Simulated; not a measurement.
# Cu2O (Cuprite) (Pn-3m): reference runs

Aim: a first look at Cu2O (Cuprite) with PBE, on the cell as given and on a disturbed one.

All numbers are computed with an electronic-structure code; they aren't measurements. Logs are shortened: lines on timing, memory, paths and dates and some standing lists are left out, and cuts for length are marked.

**What was measured.**

“Importance of surface oxygen vacancies for ultrafast hot carrier relaxation and transport in Cu2O”, 2021, arxiv:2103.03167 quotes, for a bulk crystal of Cu2O: band gap 2.17 eV (direct).

How close the calculation comes is told below.

## (1) The crystal as given

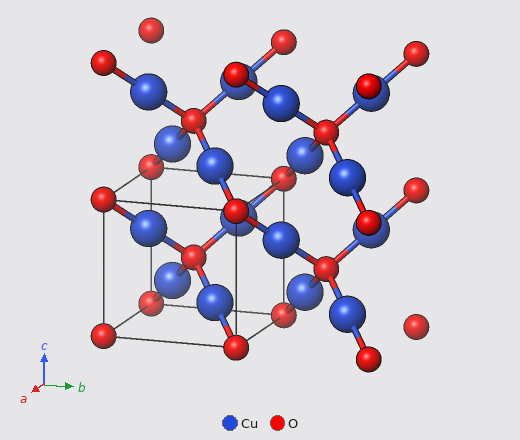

The structure, seen slightly off an axis (copper blue, oxygen red).

## (2) Single point, PBE

Contents of input.yaml:

```yaml
crystal:
  lattice:
    - [4.26, 0.0, 0.0]
    - [0.0, 4.26, 0.0]
    - [0.0, 0.0, 4.26]
  atoms:
    - { symbol: Cu, position: [0.75, 0.25, 0.75] }
    - { symbol: Cu, position: [0.75, 0.75, 0.25] }
    - { symbol: Cu, position: [0.25, 0.75, 0.75] }
    - { symbol: Cu, position: [0.25, 0.25, 0.25] }
    - { symbol: O, position: [0.5, 0.5, 0.5] }
    - { symbol: O, position: [0.0, 0.0, 0.0] }
kpoints:
  mp_grid: { grid: [6, 6, 6] }
scf:
  occupations: { method: fermi_dirac, width: 0.05 }
hamiltonian:
  xc: pbe
  pseudopotentials: { kind: all_electron, lapw: { basis_error: 0.001 } }
output:
  forces: true
  stress: true
  eigenvalues: true
  populations: true
```

Potentials or basis: all-electron LAPW, scalar-relativistic.

On the command line:

```bash
> dft run input.yaml --threads 4 --pin off --max-ram 12288MiB --backend cpu --events-out ev --progress --plain --runs-dir out
```

The program printed:

```text
Warning: RAYON_NUM_THREADS=4 ignored (pool sized by the plan → 4); use --threads N
Cu: projections on atomic orbitals take those of the free atom 1s2 2s2 2p6 3s2 3p6 3d10 4s1, of charge +0.00 (hamiltonian.pseudopotentials.projection_atoms)
O: projections on atomic orbitals take those of the free atom 1s2 2s2 2p4, of charge +0.00 (hamiltonian.pseudopotentials.projection_atoms)
LAPW: plane waves up to 11.398 Å⁻¹, error target 1.0e-3 eV per atom; small_component_spin mean_spin; O in spheres of 0.824 Å, 8 of its electrons in bands, Dirac shells []; Cu in spheres of 1.020 Å, 19 of its electrons in bands, Dirac shells [] (how accurate: hamiltonian.pseudopotentials.lapw.basis_error, Limitations)
Engine: dft, x86_64-unknown-linux-gnu
Pseudopotentials: kind: all_electron
Pseudopotential: Cu, LAPW, valence charge 19, lapw/all_electron/scalar/gaussian/Cu, Koelling and Harmon's equation, gaussian nucleus
Pseudopotential: O, LAPW, valence charge 8, lapw/all_electron/scalar/gaussian/O, Koelling and Harmon's equation, gaussian nucleus
Functional definition: PBE
  parameter kappa = 0.804
  parameter beta = 0.06672455060314922
  exchange = pbe_x(kappa = kappa, mu = beta*pi^2/3)
  correlation = pbe_c(beta = beta)
Crystal: 6 atoms, lattice volume = 77.309 Å³
Basis set: ecut = 494.95672002454495 eV, 1935 PW (Γ), exchange–correlation at level 2
Bands: 56, of which v1, the nominal top of the filled ones, is band 46 counted from 1 (45 counted from 0)
Symmetry: 48 space group operations
Space group: Pn-3m (ITA 224), of the structure as read, at distance tolerance 4.3e-5 Å
k-points: 20 of 216
Non-local potential: Cu, projectors of the file, none
Non-local potential: O, projectors of the file, none
Initial density: superposition of atomic densities (chi_scale 0.1, normalization cell, long waves kept (reshape's long-wave potential 0.00 eV rms))
Initial wavefunctions: plane waves of lowest kinetic energy (no species holds an atomic orbital)
Functional: x = pbe(κ = 0.804, μ = 0.2195149727645171), c = pbe(β = 0.06672455060314922)
iter 1 solved again at ethr=1.31e-2 eV; its pass at ethr=1.00e-1 eV (dr2=1.21e1 eV) is discarded
SCF iter   1: F=—  HF=-184237.419184 eV  |F-HF|=—  |Δ(HF+E_count)|=         —  Δρ=1.25e-1  dr2=1.21e1  ethr=1.31e-2  ⟨swp⟩=2.0  Hψ=6994  notcnv=0
preconditioner: auto → Kerker (q_TF=auto, 2.809 Å⁻¹)  [metal: Δε(μ)=0.120 eV  Ē_g=10.207 eV  σ=0.050 eV  W_gap=0.47  n_scr=26 (ndim 8)  ℏωp=31.6 eV  f_vac=0.005  D(μ)=0.24/eV (n_scr^D=0)]
[... 14 lines left out ...]
Free energy (F): -184231.332235 eV
Harris-Foulkes:  -184231.332235 eV  (|F-HF|=6.94e-8)
Internal energy: -184231.332153 eV  (E = F + TS)
E sigma→0 (E₀):  -184231.332194 eV
Entropy (-TS):   -0.000082 eV (-0.014 meV/atom)
Fermi energy:    11.244742 eV
--- Per-component energies (eV) ---
  E_band       = -3822.785973
  E_kinetic    = 187324.990435
  E_xc         = -7826.178090
  E_electrostatic = -363730.144498  (all electrons and nuclei)
  E_smearing   = -0.000082  (= −TS)
  E_closure    = 0.000000  (closes the sum)
  E_atoms      = -184203.936833  (free atoms, spherical and without spin; not in F)
  Σ components = -184231.332235   (vs F -184231.332235, Δ=0.00e0)
  Basis errors (estimates in eV, not in F): energy 4.8e-4 per atom: plane waves 4.3e-4 (2.6e-4 summed), levels above the bands 3.8e-96, relativity 1.1e-7, radial functions 4.4e-5, core shells 3.2e-8; eigenvalues (radial functions only) 6.9e-6; not estimated: angular momenta, meshes, grids; target (lapw.basis_error) 1.0e-3; muffin-tin radii O 0.824 Å, Cu 1.020 Å
--- Forces (eV/Å), atoms counted from 1 ---
  atom   1  Cu    -0.00000000     0.00000000    -0.00000000
  atom   2  Cu    -0.00000000     0.00000000    -0.00000000
  atom   3  Cu    -0.00000000     0.00000000    -0.00000000
  atom   4  Cu    -0.00000000     0.00000000    -0.00000000
  atom   5  O     -0.00000000    -0.00000000     0.00000000
  atom   6  O     -0.00000000     0.00000000    -0.00000000
  max |Σ_I F_I| component: 4.34e-19 eV/Å
--- Stress (GPa, compression-positive) ---
        3.214117      -0.000000       0.000000
       -0.000000       3.214117       0.000000
        0.000000       0.000000       3.214117
  P = ⅓ Tr σ = 3.2141 GPa (32.141 kbar)
--- Band table (eV; the first three rows and the last of 20) ---
  k-point 0: bands = ["-496.3803", "-496.3803", "-101.1453", "-101.1438", "-101.1438", "-101.1438", "-58.6903", "-58.6763", "-58.6763", "-58.6763", "-58.4740", "-58.4740", "-58.4664", "-58.4664", "-58.4664", "-58.4630", "-58.4630", "-58.4630", "-9.2856", "-8.5349", "3.6301", "3.6301", "3.6301", "6.0248", "6.0691", "6.0691", "6.0691", "7.8952", "7.8952", "8.0265", "8.0265", "8.0265", "8.9086", "8.9086", "9.0229", "9.0229", "9.0229", "9.1691", "9.1691", "9.1691", "9.3590", "9.3590", "9.3590", "10.9273", "10.9273", "10.9273", "11.4657", "12.1325", "12.1325", "18.8376", "18.8376", "18.8376", "20.2056", "20.2056", "20.2056", "21.4316"]
  k-point 1: bands = ["-496.3803", "-496.3803", "-101.1452", "-101.1439", "-101.1438", "-101.1438", "-58.6893", "-58.6772", "-58.6763", "-58.6763", "-58.4735", "-58.4733", "-58.4669", "-58.4662", "-58.4662", "-58.4637", "-58.4631", "-58.4631", "-9.2347", "-8.5842", "3.6994", "3.7328", "3.7328", "5.4715", "5.8104", "5.8104", "6.4867", "7.9442", "8.0279", "8.0538", "8.2173", "8.2173", "8.8964", "8.9283", "8.9636", "9.0610", "9.0610", "9.0746", "9.2235", "9.2235", "9.2246", "9.3364", "9.3364", "10.0599", "10.8591", "10.8591", "11.7046", "12.5704", "13.0527", "18.3674", "18.7059", "18.7059", "18.8832", "19.6254", "19.6254", "22.4436"]
  k-point 2: bands = ["-496.3803", "-496.3803", "-101.1449", "-101.1442", "-101.1438", "-101.1438", "-58.6868", "-58.6798", "-58.6762", "-58.6762", "-58.4721", "-58.4713", "-58.4683", "-58.4658", "-58.4658", "-58.4658", "-58.4636", "-58.4636", "-9.0960", "-8.7200", "3.9166", "4.0087", "4.0087", "4.8391", "5.2992", "5.2992", "6.9435", "7.9331", "8.0947", "8.3282", "8.5365", "8.5365", "8.7095", "8.7813", "8.8682", "8.9823", "9.0123", "9.0123", "9.1360", "9.1853", "9.2616", "9.2616", "9.5191", "9.5191", "10.6766", "10.6766", "12.3546", "13.6516", "13.6610", "16.9154", "18.4433", "18.4433", "18.5611", "18.8655", "18.8655", "22.2155"]
  k-point 19: bands = ["-496.3803", "-496.3803", "-101.1443", "-101.1441", "-101.1441", "-101.1441", "-58.6908", "-58.6762", "-58.6762", "-58.6762", "-58.4732", "-58.4732", "-58.4732", "-58.4634", "-58.4634", "-58.4632", "-58.4632", "-58.4632", "-9.1070", "-8.6126", "3.7268", "3.7268", "3.7268", "5.1879", "5.1879", "5.1879", "7.6851", "7.6851", "7.6851", "8.4013", "8.4013", "8.6275", "8.6275", "8.6275", "8.9792", "8.9792", "8.9792", "9.1804", "9.1804", "9.1804", "9.3048", "9.3048", "9.9487", "10.3549", "10.3549", "10.3549", "13.3434", "13.3434", "13.3434", "15.7954", "15.7954", "15.7954", "17.9818", "18.5974", "24.8070", "24.8070"]
--- Löwdin populations: 6 sites ---
  site symbol       q [e]
     0     Cu     28.4316
     1     Cu     28.4316
     2     Cu     28.4316
     3     Cu     28.4316
     4      O      8.9574
     5      O      8.9574
  spilling = 0.002718 (of n_electrons = 132.000000)
```

populations.tsv:

```text
# site	symbol	l	j	q
# orbitals = lowdin
# n_electrons = 132.000000
# spilling = 0.002718
# projection_atom_Cu: 1s2 2s2 2p6 3s2 3p6 3d10 4s1
# projection_atom_O: 1s2 2s2 2p4
0	Cu	0_1S	-	1.999995
0	Cu	0_2S	-	1.999729
0	Cu	0_3S	-	1.992429
0	Cu	0_4S	-	0.789379
0	Cu	1_2P	-	5.999998
0	Cu	1_3P	-	5.999021
0	Cu	2_3D	-	9.651069
1	Cu	0_1S	-	1.999995
1	Cu	0_2S	-	1.999729
1	Cu	0_3S	-	1.992429
1	Cu	0_4S	-	0.789379
1	Cu	1_2P	-	5.999998
1	Cu	1_3P	-	5.999021
1	Cu	2_3D	-	9.651069
2	Cu	0_1S	-	1.999995
2	Cu	0_2S	-	1.999729
2	Cu	0_3S	-	1.992429
2	Cu	0_4S	-	0.789379
2	Cu	1_2P	-	5.999998
2	Cu	1_3P	-	5.999021
2	Cu	2_3D	-	9.651069
3	Cu	0_1S	-	1.999995
3	Cu	0_2S	-	1.999729
3	Cu	0_3S	-	1.992429
3	Cu	0_4S	-	0.789379
3	Cu	1_2P	-	5.999998
3	Cu	1_3P	-	5.999021
3	Cu	2_3D	-	9.651069
4	O	0_1S	-	1.998604
4	O	0_2S	-	1.778384
4	O	1_2P	-	5.180409
5	O	0_1S	-	1.998604
5	O	0_2S	-	1.778384
5	O	1_2P	-	5.180409
```

Run time: 9.7 s. Hardware: 4 threads of Intel Xeon Platinum 8488C (Sapphire Rapids), shared host; peak memory 0.72 GiB.

What came out:

- Free energy: -184231.3322 eV
- Pressure: 3.2 GPa
- Band gap on the k mesh: 0.54 eV, direct
- Loewdin charges: Cu +0.57; O -0.96 e

Levels at points of the mesh, in eV from the valence-band top:
```tsv
k point	band 43	band 44	band 45	band 46	band 47	band 48	band 49	band 50
(0.00, 0.00, 0.00)	-1.57	0.00	0.00	0.00	0.54	1.21	1.21	7.91
(0.00, 0.00, -0.50)	-1.20	-1.20	-0.39	-0.39	2.25	2.25	4.21	4.21
(0.00, -0.50, -0.50)	-1.22	-1.22	-0.66	-0.66	1.90	1.90	3.83	3.83
(-0.50, -0.50, -0.50)	-0.98	-0.57	-0.57	-0.57	2.42	2.42	2.42	4.87
```

Caveat: the atomic charges don't sum to the cell's charge.

## (3) Single point, PBE (atoms moved at random, drawn with an rms of 0.05 Å)

Contents of input.yaml:

```yaml
crystal:
  lattice:
    - [4.26, 0.0, 0.0]
    - [0.0, 4.26, 0.0]
    - [0.0, 0.0, 4.26]
  atoms:
    - { symbol: Cu, position: [0.749158, 0.238441, 0.741063] }
    - { symbol: Cu, position: [0.749895, 0.745854, 0.236654] }
    - { symbol: Cu, position: [0.244385, 0.754534, 0.755755] }
    - { symbol: Cu, position: [0.255272, 0.254842, 0.248605] }
    - { symbol: O, position: [0.496757, 0.508016, 0.504654] }
    - { symbol: O, position: [-0.001274, 0.002518, -0.000322] }
kpoints:
  mp_grid: { grid: [6, 6, 6] }
scf:
  occupations: { method: fermi_dirac, width: 0.05 }
hamiltonian:
  xc: pbe
  pseudopotentials: { kind: all_electron, lapw: { basis_error: 0.001 } }
output:
  forces: true
  stress: true
  eigenvalues: true
  populations: true
```

Potentials or basis: all-electron LAPW, scalar-relativistic.

On the command line:

```bash
> dft run input.yaml --threads 4 --pin off --max-ram 12288MiB --backend cpu --events-out ev --progress --plain --runs-dir out
```

The program printed:

```text
Warning: RAYON_NUM_THREADS=4 ignored (pool sized by the plan → 4); use --threads N
Cu: projections on atomic orbitals take those of the free atom 1s2 2s2 2p6 3s2 3p6 3d10 4s1, of charge +0.00 (hamiltonian.pseudopotentials.projection_atoms)
O: projections on atomic orbitals take those of the free atom 1s2 2s2 2p4, of charge +0.00 (hamiltonian.pseudopotentials.projection_atoms)
LAPW: plane waves up to 11.600 Å⁻¹, error target 1.0e-3 eV per atom; small_component_spin mean_spin; O in spheres of 0.809 Å, 8 of its electrons in bands, Dirac shells []; Cu in spheres of 1.005 Å, 19 of its electrons in bands, Dirac shells [] (how accurate: hamiltonian.pseudopotentials.lapw.basis_error, Limitations)
[... 5 set-up lines as earlier in the session ...]
[... 67 lines left out ...]
  k-point 1: bands = ["-496.4256", "-496.3312", "-101.1778", "-101.1407", "-101.1356", "-101.1287", "-58.7251", "-58.6766", "-58.6673", "-58.6570", "-58.4955", "-58.4942", "-58.4683", "-58.4650", "-58.4603", "-58.4572", "-58.4552", "-58.4525", "-9.2507", "-8.5610", "3.6723", "3.7329", "3.7637", "5.4627", "5.7908", "5.8217", "6.5088", "7.9433", "8.0289", "8.0482", "8.2104", "8.2310", "8.8930", "8.9253", "8.9592", "9.0407", "9.0569", "9.0911", "9.2128", "9.2295", "9.2464", "9.3345", "9.3443", "10.0572", "10.8411", "10.8559", "11.6967", "12.5758", "13.0476", "18.3549", "18.6586", "18.7343", "18.8922", "19.6149", "19.6475", "22.4431"]
  k-point 2: bands = ["-496.4256", "-496.3312", "-101.1778", "-101.1407", "-101.1356", "-101.1287", "-58.7248", "-58.6759", "-58.6679", "-58.6574", "-58.4953", "-58.4940", "-58.4681", "-58.4640", "-58.4611", "-58.4573", "-58.4557", "-58.4527", "-9.1258", "-8.6827", "3.8848", "3.9934", "4.0418", "4.8405", "5.3036", "5.3197", "6.9535", "7.9349", "8.0922", "8.3223", "8.5201", "8.5377", "8.7068", "8.7727", "8.8692", "8.9747", "9.0043", "9.0219", "9.1318", "9.1649", "9.2577", "9.2750", "9.5209", "9.5604", "10.6539", "10.6814", "12.3454", "13.6417", "13.6618", "16.9177", "18.3901", "18.4818", "18.5588", "18.8435", "18.8978", "22.1985"]
  k-point 111: bands = ["-496.4256", "-496.3312", "-101.1778", "-101.1407", "-101.1356", "-101.1288", "-58.7253", "-58.6771", "-58.6671", "-58.6568", "-58.4957", "-58.4944", "-58.4701", "-58.4628", "-58.4617", "-58.4567", "-58.4551", "-58.4517", "-9.1289", "-8.5832", "3.6765", "3.7429", "3.7609", "5.1870", "5.1918", "5.1989", "7.6717", "7.6918", "7.6942", "8.3990", "8.4018", "8.6226", "8.6255", "8.6347", "8.9726", "8.9785", "8.9806", "9.1729", "9.1753", "9.1916", "9.3002", "9.3043", "9.9445", "10.3325", "10.3476", "10.3515", "13.2818", "13.3759", "13.4099", "15.7058", "15.7499", "15.8915", "17.9859", "18.5881", "24.8157", "24.8231"]
--- Löwdin populations: 6 sites ---
  site symbol       q [e]
     0     Cu     28.4321
     1     Cu     28.4315
     2     Cu     28.4257
     3     Cu     28.4343
     4      O      8.9583
     5      O      8.9572
  spilling = 0.002735 (of n_electrons = 132.000000)
```

Wall time 2 min (4 threads of Intel Xeon Platinum 8488C (Sapphire Rapids), shared host); peak memory 1.6 GiB.

Results:

```
Free energy            : -184231.2989 eV
Pressure               : 3.3 GPa
Largest force          : 0.575 eV/Å
Band gap on the k mesh : 0.54 eV, direct
Loewdin charges        : Cu +0.57; O -0.96 e
```

Forces in eV/Å, atoms in the order of the input:
```
Cu  -0.273  0.400 -0.166
Cu  -0.316 -0.207  0.434
Cu   0.311 -0.250 -0.276
Cu  -0.158 -0.060 -0.044
O    0.294 -0.155 -0.159
O    0.142  0.272  0.211
```

Stress tensor (GPa, compression positive):
```
 3.27 -0.65 -0.74
-0.65  3.25  0.27
-0.74  0.27  3.24
```

Caveat: the atomic charges don't sum to the cell's charge.

## (4) How close it comes

Step 2. Against the measured gap of Cu2O, 2.17 eV (direct; quoted in “Importance of surface oxygen vacancies for ultrafast hot carrier relaxation and transport in Cu2O”, 2021, arxiv:2103.03167), the calculated 0.54 eV is off by -1.63 eV. The value is that of PBE on a finite k mesh, which can miss the band edges, without temperature or zero-point motion. Semilocal functionals fall short of measured gaps as a rule.
